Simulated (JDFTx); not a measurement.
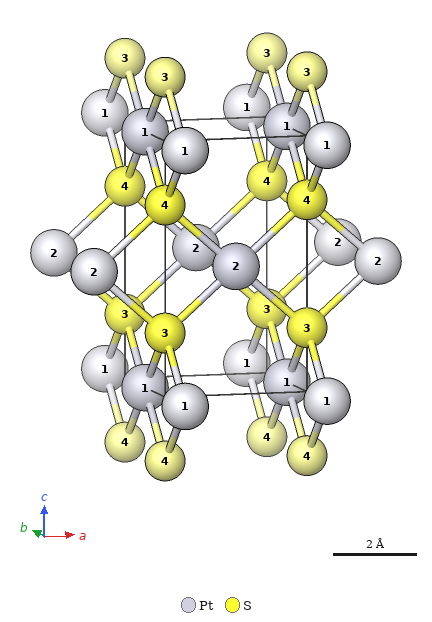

The structure (ball-and-stick view of the cell of the calculation, seen slightly off an axis; neighbours outside the cell are drawn fainter; atoms are numbered from 1 in the order of the input). An atom can appear more than once, as a periodic image. Near neighbours in the periodic cell (some may lie outside the picture): Pt has 4 S at 2.37 Å; S has 4 Pt at 2.37 Å.

**Single-point calculation at one volume of an equation of state of PtS**

The run: single-point calculation at one volume of an equation of state of PtS (P4₂/mmc, 4 atoms in the cell). Method and program: Kohn-Sham DFT of a periodic cell, PBEsol, PseudoDojo-SR-PBEsol-0.4.1-standard, no spin polarisation (JDFTx 1.7.0 (patched build)).

The structure derives from a Materials Project entry. It belongs to a series of runs on one base structure; here: volume scaled by 1.06.

**Log**
```
*************** JDFTx 1.7.0 (patched build) ***************

Input parsed successfully to the following command list (including defaults):
[... the input with its defaults ...]

---------- Setting up symmetries ----------

Found 16 point-group symmetries of the bravais lattice
Found 16 space-group symmetries with basis
Applied RMS atom displacement 0 bohrs to make symmetries exact.

---------- Initializing the Grid ----------
R =
[      6.73309            0            0  ]
[            0      6.73309            0  ]
[            0            0      11.7848  ]
unit cell volume = 534.258
G =
[    0.93318          0          0  ]
[          0    0.93318          0  ]
[          0          0    0.53316  ]
Minimum fftbox size, Smin = [  56  56  100  ]
Chosen fftbox size, S = [  56  56  100  ]

---------- Initializing tighter grid for wavefunction operations ----------
R =
[      6.73309            0            0  ]
[            0      6.73309            0  ]
[            0            0      11.7848  ]
unit cell volume = 534.258
G =
[    0.93318          0          0  ]
[          0    0.93318          0  ]
[          0          0    0.53316  ]
Minimum fftbox size, Smin = [  40  40  72  ]
Chosen fftbox size, S = [  40  40  72  ]

---------- Exchange Correlation functional ----------
Initalized PBEsol GGA exchange.
Initalized PBEsol GGA correlation.

---------- Setting up pseudopotentials ----------
Width of ionic core gaussian charges (only for fluid interactions / plotting) set to 0

Reading pseudopotential file 'pseudo/Pt.upf':
  'Pt' pseudopotential, 'PBESOL' functional
  Generated using ONCVPSP code by D. R. Hamann
  18 valence electrons, 4 orbitals, 8 projectors, 1001 radial grid points, with lMax = 3
    5S    l: 0   occupation:  2.0   eigenvalue: -3.744084
    5P    l: 1   occupation:  6.0   eigenvalue: -2.059473
    5D    l: 2   occupation:  9.0   eigenvalue: -0.226650
    6S    l: 0   occupation:  1.0   eigenvalue: -0.209389
  Core radius for overlap checks: 1.88 bohrs.

Reading pseudopotential file 'pseudo/S.upf':
  'S' pseudopotential, 'PBESOL' functional
  Generated using ONCVPSP code by D. R. Hamann
  6 valence electrons, 2 orbitals, 6 projectors, 1001 radial grid points, with lMax = 2
    3S    l: 0   occupation:  2.0   eigenvalue: -0.631879
    3P    l: 1   occupation:  4.0   eigenvalue: -0.256451
  Core radius for overlap checks: 1.58 bohrs.

Initialized 2 species with 4 total atoms.

Folded 1 k-points by 8x8x5 to 320 k-points.

---------- Setting up k-points, bands, fillings ----------
Reduced to 45 k-points under symmetry.
Computing the number of bands and number of electrons
Calculating initial fillings.
nElectrons:  48.000000   nBands: 32   nStates: 45

----- Setting up reduced wavefunction bases (one per k-point) -----
average nbasis = 6945.472 , ideal nbasis = 6945.753

---------- Setting up ewald sum ----------
Optimum gaussian width for ewald sums = 2.569314 bohr.
Real space sum over 1089 unit cells with max indices [  5  5  4  ]
Reciprocal space sum over 2057 terms with max indices [  5  5  8  ]

---------- Allocating electronic variables ----------
Initializing wave functions:  linear combination of atomic orbitals
Note: number of bands (32) exceeds available atomic orbitals (28)
Pt pseudo-atom occupations:   s ( 2 0 )  p ( 6 )  d ( 10 )
S pseudo-atom occupations:   s ( 2 )  p ( 4 )
	FillingsUpdate:  mu: +0.427542605  nElectrons: 48.000000
LCAOMinimize: Iter:   0  F: -262.4450472840350130  |grad|_K:  6.359e-03  alpha:  1.000e+00
	FillingsUpdate:  mu: +0.435975035  nElectrons: 48.000000
LCAOMinimize: Iter:   1  F: -262.8581644148267742  |grad|_K:  4.900e-04  alpha:  4.273e-01  linmin:  2.063e-01  cgtest: -4.675e-01
	FillingsUpdate:  mu: +0.437423891  nElectrons: 48.000000
[... 7 lines of inner loops ...]
LCAOMinimize: Iter:   5  F: -262.8616064678324165  |grad|_K:  4.900e-07  alpha:  7.265e-01  linmin: -1.238e-04  cgtest:  1.549e-04
	FillingsUpdate:  mu: +0.432087233  nElectrons: 48.000000
LCAOMinimize: Iter:   6  F: -262.8616064702118251  |grad|_K:  7.955e-08  alpha:  4.301e-01  linmin:  2.555e-05  cgtest: -7.199e-04
LCAOMinimize: Converged (|Delta F|<1.000000e-06 for 2 iters).

-------- Electronic minimization -----------
Will mix electronic density at each iteration.
	FillingsUpdate:  mu: +0.432087233  nElectrons: 48.000000
	FillingsUpdate:  mu: +0.427480115  nElectrons: 48.000000
SCF: Cycle:  0   F: -263.048943967150478   dF: -1.873e-01   |Residual|: 1.417e-01   |deigs|: 9.126e-02
	FillingsUpdate:  mu: +0.416010822  nElectrons: 48.000000
SCF: Cycle:  1   F: -263.060888660788521   dF: -1.194e-02   |Residual|: 6.925e-02   |deigs|: 1.336e-02
	FillingsUpdate:  mu: +0.412826964  nElectrons: 48.000000
SCF: Cycle:  2   F: -263.062576666128109   dF: -1.688e-03   |Residual|: 1.457e-02   |deigs|: 3.515e-03
	FillingsUpdate:  mu: +0.413133298  nElectrons: 48.000000
SCF: Cycle:  3   F: -263.062698246225295   dF: -1.216e-04   |Residual|: 5.701e-03   |deigs|: 1.091e-03
	FillingsUpdate:  mu: +0.413390274  nElectrons: 48.000000
SCF: Cycle:  4   F: -263.062718838124113   dF: -2.059e-05   |Residual|: 1.138e-03   |deigs|: 6.604e-04
	FillingsUpdate:  mu: +0.413360500  nElectrons: 48.000000
SCF: Cycle:  5   F: -263.062721614813313   dF: -2.777e-06   |Residual|: 5.087e-04   |deigs|: 2.227e-04
	FillingsUpdate:  mu: +0.413403693  nElectrons: 48.000000
SCF: Cycle:  6   F: -263.062722890470695   dF: -1.276e-06   |Residual|: 9.988e-05   |deigs|: 1.627e-04
	FillingsUpdate:  mu: +0.413409641  nElectrons: 48.000000
SCF: Cycle:  7   F: -263.062723348163445   dF: -4.577e-07   |Residual|: 3.606e-05   |deigs|: 1.244e-04
	FillingsUpdate:  mu: +0.413409738  nElectrons: 48.000000
SCF: Cycle:  8   F: -263.062723589659015   dF: -2.415e-07   |Residual|: 2.491e-05   |deigs|: 2.593e-04
	FillingsUpdate:  mu: +0.413407081  nElectrons: 48.000000
SCF: Cycle:  9   F: -263.062723677338681   dF: -8.768e-08   |Residual|: 2.387e-05   |deigs|: 1.413e-04
	FillingsUpdate:  mu: +0.413405996  nElectrons: 48.000000
SCF: Cycle: 10   F: -263.062723727785851   dF: -5.045e-08   |Residual|: 2.795e-05   |deigs|: 1.935e-04
	FillingsUpdate:  mu: +0.413411833  nElectrons: 48.000000
SCF: Cycle: 11   F: -263.062723738295460   dF: -1.051e-08   |Residual|: 7.270e-05   |deigs|: 1.702e-04
	FillingsUpdate:  mu: +0.413404634  nElectrons: 48.000000
SCF: Cycle: 12   F: -263.062723757131039   dF: -1.884e-08   |Residual|: 3.025e-05   |deigs|: 2.048e-04
	FillingsUpdate:  mu: +0.413398041  nElectrons: 48.000000
SCF: Cycle: 13   F: -263.062723759185701   dF: -2.055e-09   |Residual|: 2.592e-05   |deigs|: 8.482e-05
	FillingsUpdate:  mu: +0.413401623  nElectrons: 48.000000
SCF: Cycle: 14   F: -263.062723761429538   dF: -2.244e-09   |Residual|: 2.829e-06   |deigs|: 4.529e-05
	FillingsUpdate:  mu: +0.413400712  nElectrons: 48.000000
SCF: Cycle: 15   F: -263.062723761700227   dF: -2.707e-10   |Residual|: 7.745e-06   |deigs|: 2.302e-05
	FillingsUpdate:  mu: +0.413401163  nElectrons: 48.000000
SCF: Cycle: 16   F: -263.062723762000758   dF: -3.005e-10   |Residual|: 3.090e-06   |deigs|: 3.423e-05
SCF: Converged (|Delta E|<1.000000e-09 for 2 iters).

Setting wave functions to eigenvectors of Hamiltonian

# Stress tensor in Cartesian coordinates [Eh/a0^3]:
[  0.000302334            0            0  ]
[            0  0.000302334            0  ]
[            0            0  0.000449457  ]

# Ionic positions in lattice coordinates:
ion Pt   0.000000000000000   0.500000000000000   0.000000000000000 1
ion Pt   0.500000000000000   0.000000000000000   0.500000000000000 1
ion S   0.000000000000000   0.000000000000000   0.250000000000000 1
ion S   0.000000000000000   0.000000000000000   0.750000000000000 1

# Forces in Cartesian coordinates:
force Pt   0.000000000000000   0.000000000000000  -0.000000000000000 1
force Pt  -0.000000000000000   0.000000000000000   0.000000000000000 1
force S   0.000000000000000  -0.000000000000000  -0.000000000000000 1
force S   0.000000000000000   0.000000000000000  -0.000000000000000 1

# Energy components:
   Eewald =     -178.6823897910187497
       EH =       67.8181977894360415
     Eloc =     -219.8119414795880573
      Enl =       18.8050563145821528
      Exc =      -53.5139418087126657
 Exc_core =       20.1434505977430938
       KE =       82.1788857142849167
-------------------------------------
     Etot =     -263.0626826632733355
       TS =        0.0000410987274244
-------------------------------------
        F =     -263.0627237620007577

IonicMinimize: Iter:   0  F: -263.062723762000758  |grad|_K:       -nan
IonicMinimize: None of the convergence criteria satisfied after 0 iterations.

#--- Lowdin population analysis ---
# oxidation-state Pt +0.275 +0.275
# oxidation-state S -0.117 -0.117

Dumping 'run.eigStats' ...
	eMin: -3.198426 at state 0 ( [ +0.000000 +0.000000 +0.000000 ] spin 0 )
	HOMO: +0.407893 at state 42 ( [ +0.500000 +0.500000 +0.000000 ] spin 0 )
	mu  : +0.413401
	LUMO: +0.414204 at state 42 ( [ +0.500000 +0.500000 +0.000000 ] spin 0 )
	eMax: +0.768267 at state 43 ( [ +0.500000 +0.500000 +0.200000 ] spin 0 )
	HOMO-LUMO gap: +0.006311
	Optical gap  : +0.006311 at state 42 ( [ +0.500000 +0.500000 +0.000000 ] spin 0 )
Done!
```

The run was set up as follows.

**Input file**
```
lattice \
    6.7330903788     0.0000000000     0.0000000000 \
    0.0000000000     6.7330903788     0.0000000000 \
    0.0000000000     0.0000000000    11.7848077117
coords-type Lattice
ion Pt     0.0000000000     0.5000000000     0.0000000000 1
ion Pt     0.5000000000     0.0000000000     0.5000000000 1
ion S      0.0000000000     0.0000000000     0.2500000000 1
ion S      0.0000000000     0.0000000000     0.7500000000 1

ion-species pseudo/Pt.upf
ion-species pseudo/S.upf
elec-cutoff 42 336
elec-ex-corr gga-PBEsol
kpoint-folding 8 8 5
elec-smearing Fermi 0.0018374661
elec-n-bands 32
electronic-SCF nIterations 100 energyDiffThreshold 1e-09
electronic-minimize nIterations 30 energyDiffThreshold 1e-7
forces-output-coords Cartesian

dump-name run.$VAR
dump End Ecomponents EigStats BandEigs Kpoints Forces Stress
```

Run as:
```bash
jdftx -c 1 -i PtS.in -o PtS.out
```

**Summary**

| quantity | value |
| --- | --- |
| outcome | converged |
| space group (tolerance 0.01 Å) | P4₂/mmc (131) |
| electrons treated | 48 |
| free energy | −7158.3014 eV |
| Fermi energy | 11.249 eV |
| gap on the k-point mesh | 0.17 eV |
| pressure | −10.34 GPa |
| largest force (length of the vector) | under 0.001 eV/Å |
| hardware | 1 thread of Intel Xeon (Granite Rapids), 32 GiB of memory available, shared host |
| wall time | 4 min |
| peak memory | 0.72 GiB |

Spin–orbit coupling is left out, which matters for Pt. The cell is under a tension of 10.3 GPa at this level, so it is not at its equilibrium volume.
